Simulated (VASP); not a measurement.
The compound is Sn2Ir (space group Fm-3m, No. 225), taken as an entry of the Crystallography Open Database, as set up for an electronic-structure calculation.

```cif
data_structure
_symmetry_space_group_name_H-M 'Fm-3m'
_symmetry_Int_Tables_number 225
_cell_length_a 6.3380
_cell_length_b 6.3380
_cell_length_c 6.3380
_cell_angle_alpha 90.000
_cell_angle_beta 90.000
_cell_angle_gamma 90.000
_cell_volume 254.60
loop_
_atom_site_label
_atom_site_type_symbol
_atom_site_symmetry_multiplicity
_atom_site_Wyckoff_symbol
_atom_site_fract_x
_atom_site_fract_y
_atom_site_fract_z
_atom_site_occupancy
Ir1 Ir 4 a 0.00000 0.00000 0.00000 1
Sn1 Sn 8 c 0.25000 0.25000 0.75000 1
```

Bonds are taken as Ir–Sn below 3.1 Å; no other contact counts. Simplification: prune 0- and 1-connected atoms, fold 2-connected ones into links.

What net does this leave?

The result is a binodal (4,8)-connected, three-periodic net: Sn is a 4-connected node; Ir is an 8-connected node, in the ratio 2:1. It is the flu net, known from fluorite. It is a single net, without interpenetration.

| node | links | point symbol | coordination sequence |
| --- | --- | --- | --- |
| Sn | 4 | 4⁶ | 4 22 24 82 64 182 |
| Ir | 8 | 4¹²·6¹²·8⁴ | 8 12 48 42 128 92 |

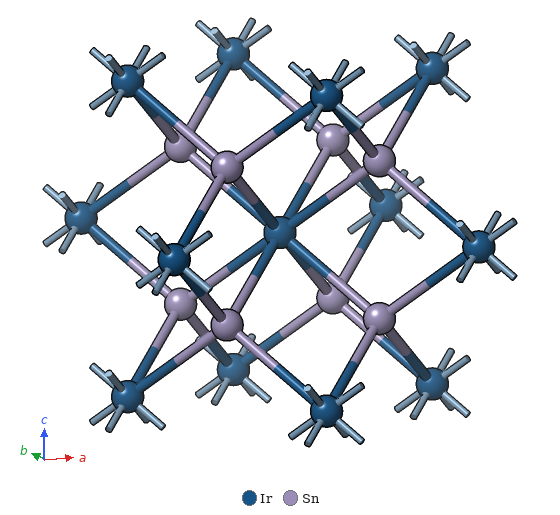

Nodes are coloured by element. Edges to nodes outside the piece are drawn as stubs.

Run time: the PBE single point behind this (3 atoms in its input) took 22 s (wall time) on one MPI rank of Intel Xeon 6975P-C (Granite Rapids). Command: `mpirun -np 1 vasp_std > vasp.out`. The host was shared with other jobs, which can slow a run.
